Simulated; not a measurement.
```
Al Cu
1.0
     0.00000    2.93146    0.00000
     0.00000    0.00000    2.93146
     2.93146    0.00000    0.00000
Al Cu
1 1
Direct
  0.00000 0.00000 0.97405
  0.50000 0.50000 0.51102
```

Space group P4mm; a structure from a database of computed crystals, not necessarily the ambient phase; changed on purpose from its base cell (mode 4 frozen in at -0.077 Å, equal normal strain along x, y and z -0.0083); not relaxed (largest force 0.5 eV/Å); computed pressure about 4 GPa in this cell; computed without spin polarisation; PAW files of the earlier set (soft_1).

Theory: DFT PBEsol, scalar-relativistic, plane waves, PAW.

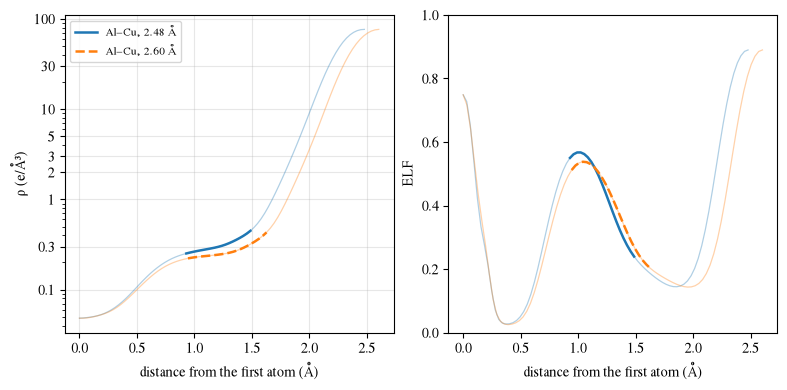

AlCu. Valence charge density (pseudo) and ELF along straight lines between neighbouring atoms. Thin, pale parts lie inside the atomic spheres.

The density is the valence pseudo-density of a PAW calculation; it isn't the true density close to the nuclei.

Q: Compare the contacts.

A: Al–Cu (2.48 Å): ρ at the midpoint is about 0.31 e/Å³; the ELF is about 0.45 at the midpoint.
Al–Cu (2.60 Å): ρ is about 0.26 e/Å³ halfway; the ELF is about 0.40 at the midpoint.

Run time: the PBEsol single point behind this (2 atoms in its input) took 57 s (wall time) on one thread of Arm Neoverse N1, with a peak memory of 0.48 GiB. Launch command: `dft run input.yaml --threads 1 --pin off --max-ram 2048MiB --backend cpu --events-out ev --progress --plain --runs-dir out`. The host was shared, and the program was a development build.
